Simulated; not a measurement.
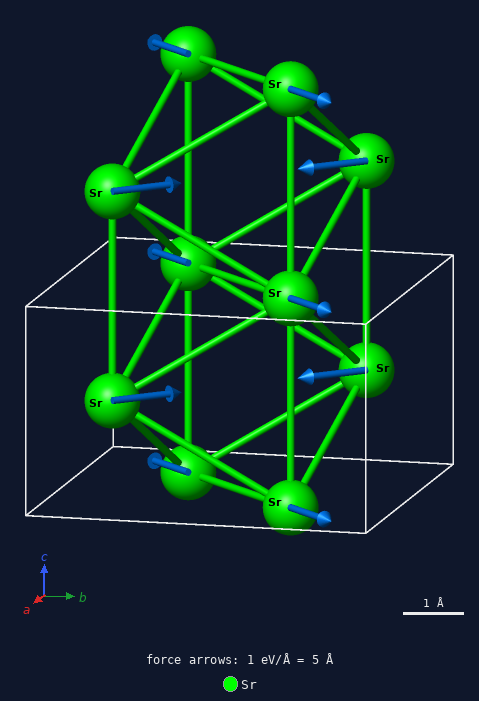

A changed version of a symmetric starting cell of Sr (made from another compound by putting Sr in place of Be), with the computed forces as blue arrows. Besides, all lengths are scaled by −2.2 % (volume −6.4 %). The picture is a ball-and-stick view of the cell of the calculation, repeated 1 × 1 × 2 with one cell outlined, seen slightly off an axis.

These are results of DFT PBE, scalar-relativistic, plane waves, PAW, not measurements. (plane-wave cutoff 420 eV; k-point mesh 8 × 8 × 12; occupations gaussian; smearing width 0.1 eV; no spin polarisation)

Q: Describe the distortion and the response.

A: The atoms keep their fractional coordinates. No relaxation follows. The starting cell wasn't computed here and needn't be at equilibrium, so the pressure needn't be due to the change alone. The pressure is 14.3 GPa (not all of it need come from the change, since the unchanged cell can be under pressure at this level too). The principal stresses (compression positive) are 14.5 GPa along c and 14.2 GPa across it. The largest forces, 0.27 eV/Å, act on 4 Sr atoms of the calculation's cell. Among the bonded contacts that change: Sr–Sr 3.693 → 3.612 Å, Sr–Sr 3.597 → 3.518 Å, Sr–Sr 3.475 → 3.399 Å. The space group stays P4_2/mnm (No. 136).

Cost: the PBE single point behind this (4 atoms in its input) took 37 s on one thread (processor not recorded). Launch command: `dft run input.yaml --threads 1 --pin off --max-ram 1331MiB --backend cpu --events-out ev --progress --plain --runs-dir out`. The program was a development build.
